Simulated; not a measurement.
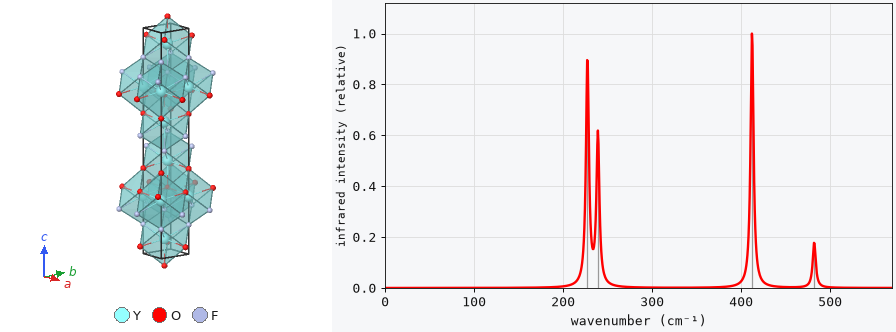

The picture above shows the infrared spectrum of the zone-centre phonons for YOF, space group R-3m (No. 166). Lines are broadened by Lorentzians of 4 cm⁻¹ full width; the spectrum is scaled to its strongest line. These are zero-field (TO) frequencies; inactive modes don't show. The conventional cell is drawn beside the plot.

Structure:
```
CELL_PARAMETERS angstrom
1.88704 1.08948 6.27334
-1.88704 1.08948 6.27334
0.00000 -2.17897 6.27334
ATOMIC_POSITIONS crystal
Y 0.74127 0.74127 0.74127
Y 0.25873 0.25873 0.25873
O 0.62153 0.62153 0.62153
O 0.37847 0.37847 0.37847
F 0.13015 0.13015 0.13015
F 0.86985 0.86985 0.86985
```

Calculation: perturbation theory at the zone centre of a relaxed insulator, optical modes (intensities summed over a level), dielectric tensors and Born charges, a negative frequency is imaginary, spin-unpolarised plane waves. Level: PBEsol.

periodic directions 3; potentials PAW; wave cutoff 420 eV; k mesh 6×6×6.

### Which are the strongest infrared lines?

The strongest infrared line is at 412.2 cm⁻¹, followed by 227.2 (89 % of it), 239.0 (59 % of it) and 482.0 (18 % of it).

The PBEsol phonon run behind this took 71 s of wall time on 4 threads of Arm Neoverse V2, with a peak memory of 1 GiB. Launch command: `dft run input.yaml --threads 4 --pin off --max-ram 6451MiB --backend cpu --events-out ev --progress --plain --runs-dir out`. The host was shared, so the time is rough. The program was a development build.
